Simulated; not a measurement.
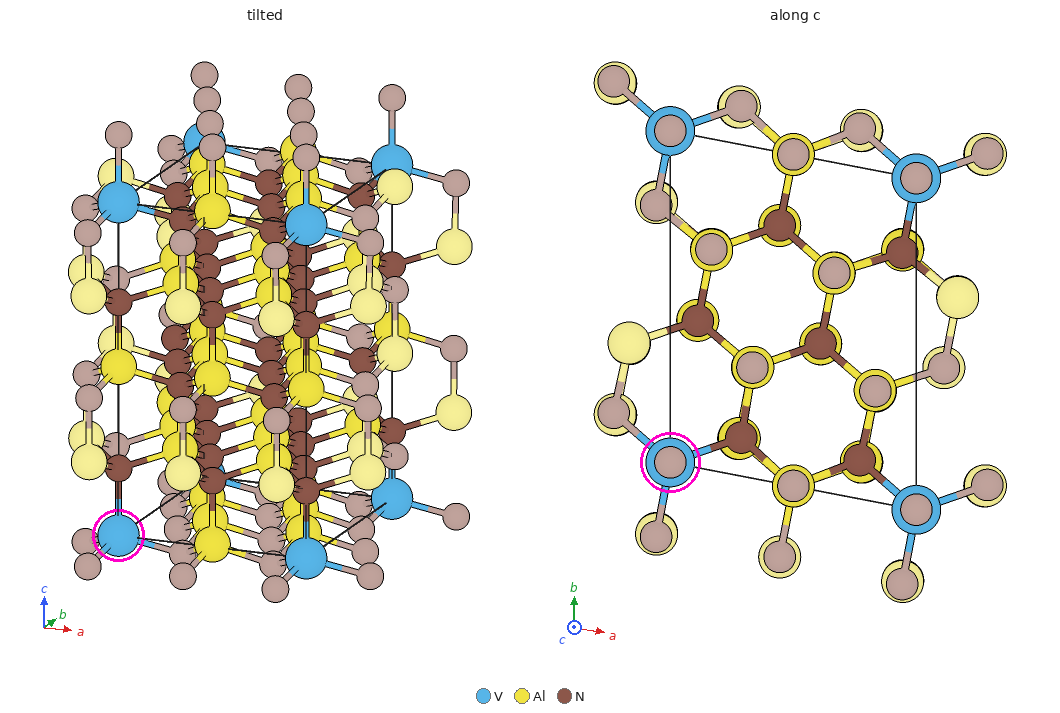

The figure gives a ball-and-stick picture of the atoms, viewed slightly off an axis and along the c axis. Lines trace the edges of the cell (the run's own, in a reduced setting). Periodic images bonded to atoms of the box are shown as well, in fainter colours.

The composition is Al23VN24.

### What lies around Al?

Four N in a tetrahedral arrangement.

### Describe the circled atom and its bonds.

It is the only vanadium atom in the cell, bonded to four N in a tetrahedral arrangement.

### How far does the bonding extend?

The bonds build a three-dimensional framework.

It goes back to a structure as deposited in the Crystallography Open Database, repeated into a supercell with a point defect put in. The atoms were relaxed in a fixed cell with DFT, PBE, plane-wave PAW, scalar-relativistic.

At this level of theory the cell isn't at rest (compressed, at 5 GPa), so its distances can differ from those at equilibrium, the more so the softer the solid.

The run behind this (48 atoms in its input) took 3.5 min on 4 threads of Intel Xeon 6975P-C (Granite Rapids), with a peak memory of 3.1 GiB. The host was shared, so the time is rough. The program was a development build.
